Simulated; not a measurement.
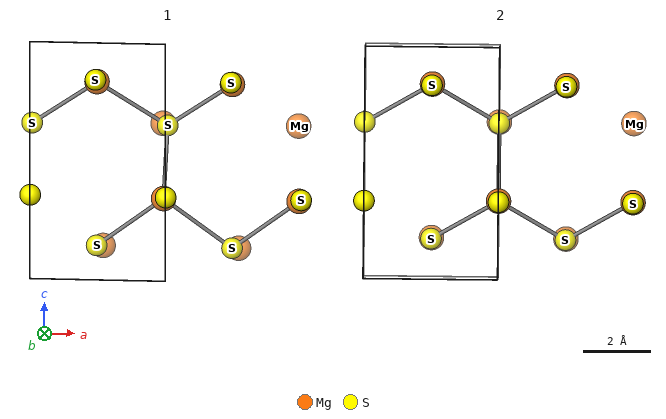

Two geometries of solid MgS (set up in P1) (coarse preliminary run), drawn at one scale. One is the start of a relaxation, the other its converged end. The picture is a ball-and-stick view of the cell of the calculation, repeated 2 × 1 × 1 with one cell outlined, seen along the b axis.

Method: DFT PBE, scalar-relativistic, plane waves, PAW. (plane-wave cutoff 420 eV; k-point mesh 4 × 2 × 2; occupations gaussian; smearing width 0.1 eV; no spin polarisation; cell and atoms relaxed; force threshold 0.025 eV/Å; at most 60 steps)

Which one is relaxed?

Structure 2 is the relaxed one. After 2 accepted moves (3 points after the start) the energy has fallen by 69.6 meV per atom. Largest force component: 1.4 eV/Å at the start, 0.022 eV/Å at the end. Pressure: 0.11 GPa at the start and 0.13 GPa at the end. At 1 point the geometry stayed and the basis and grid were re-selected for the new cell (energy shift of less than 0.05 meV per atom at most each time). The atom that moves furthest relative to the cell is a Mg atom (0.23 Å roughly along [−2 1 1]). By element the largest moves are Mg 0.23 Å, S 0.15 Å. The volume changes by −2.2 %, with a 4.091 → 4.060 Å (−0.7 %), b 6.443 → 6.473 Å (+0.5 %), c 7.156 → 7.016 Å (−2.0 %), α 91.6° → 90.0°, β 91.2° → 90.1°, γ 90.4° → 90.0°. Among the contacts that change: Mg–S 2.816 → 2.465 Å, Mg–S 2.670 → 2.463 Å, Mg–S 2.619 → 2.464 Å, Mg–S 2.306 → 2.461 Å. Bond angles that change, for instance: S–Mg–S 100.0° → 110.9°, Mg–S–Mg 100.0° → 110.9°, S–Mg–S 102.0° → 111.0°. The space group, which depends on the tolerance, stays P1 (No. 1). The run took 12 s on 1 thread of Intel(R) Xeon(R) 6975P-C (Granite Rapids), on a shared host, peak memory 0.44 GiB.
